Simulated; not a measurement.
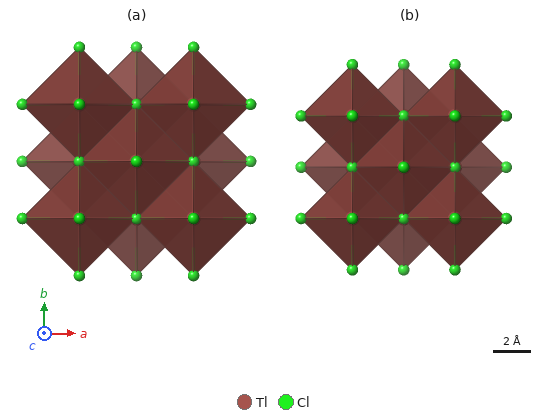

The structure of a crystal of TlCl (set up in Fm-3m) before (left) and after (right) a relaxation, at one scale.

A polyhedral model of the conventional cell (4 times the calculation's cell), seen along the c axis. Lengths and directions refer to the drawn axes.

Case: relaxed at 20 GPa.

Method: DFT LDA, scalar-relativistic, plane waves, PAW.

The input:
```yaml
crystal:
  lattice:
    - [0.0, 3.0984315553, 3.0984315553]
    - [3.0984315553, 0.0, 3.0984315553]
    - [3.0984315553, 3.0984315553, 0.0]
  atoms:
    - { symbol: Tl, position: [0.0, 0.0, 0.0] }
    - { symbol: Cl, position: [0.5, 0.5, 0.5] }
basis:
  ecutwfc: 420
kpoints:
  mp_grid: { grid: [8, 8, 8] }
hamiltonian:
  xc: lda
scf:
  occupations: { method: fixed }
output:
  forces: true
  stress: true
  eigenvalues: true
relax:
  adjacent_minimum: "off"
  f_tol: 0.001
  max_steps: 60
  cell: { stress_tol: 0.02, p_target: 20.0 }
```

What changed between the two?

The atoms keep their places relative to the cell (all moves are under 0.005 Å). The drawn cell changes as follows: a = b = c 6.197 → 5.569 Å (−10.1 %); the volume changes by −27.4 %. Some distances before and after: Tl1–Cl2 3.098 → 2.784 Å. The space group stays Fm-3m (No. 225). Over 5 accepted moves (7 points after the start) the energy rises by 0.762 eV per cell of the calculation. With the target pressure of 20 GPa, the enthalpy E + pV changes by −1.274 eV per cell of the calculation. All forces vanish by symmetry, so only the cell relaxes. The pressure goes from 0.00 to 20.00 GPa. The SCF was repeated twice at an unchanged geometry on a basis and grid sized afresh for the cell, which shifted the energy by 1.2 meV per cell of the calculation at most.

Timing: the LDA cell relaxation behind this (2 atoms in its input) took 6.4 s of wall time on one thread (processor not recorded). The program was a development build.
